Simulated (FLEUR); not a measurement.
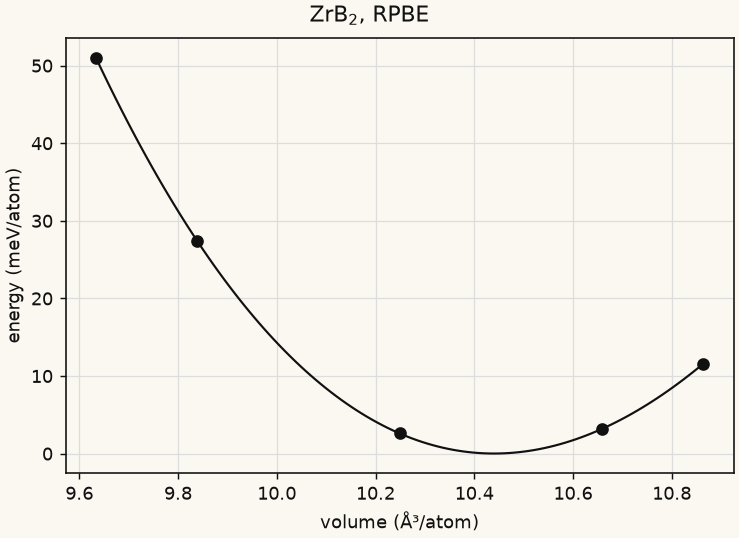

Plotted: energy against volume for ZrB₂, space group P6/mmm (No. 191).

Cell as given: a = 3.170 Å, b = 3.170 Å, c = 3.533 Å, α = 90.00°, β = 90.00°, γ = 120.00°; 3 atoms.

Computed with FLEUR MaX-R8.1 (later development tree): all-electron LAPW DFT, no spin polarisation; energies at scaled volumes of the given cell, shape and fractions fixed, counted from the fit's minimum, third-order Birch-Murnaghan fit. Level: RPBE.

- k mesh: 10×10×8
- occupations: Fermi–Dirac
- smearing width: 0.05 eV
- potentials: all electron
- program settings: basis FLAPW, kmax 4.65 1/bohr

The numbers behind the figure:

```
volume (Å³/atom)  energy (meV/atom)
            9.63              51.04
            9.84              27.44
           10.25               2.60
           10.66               3.17
           10.86              11.54
```

Caveats: the atomic fractions, and in a volume scan the shape, are frozen while scaling, which makes layered, chain and framework solids too stiff.
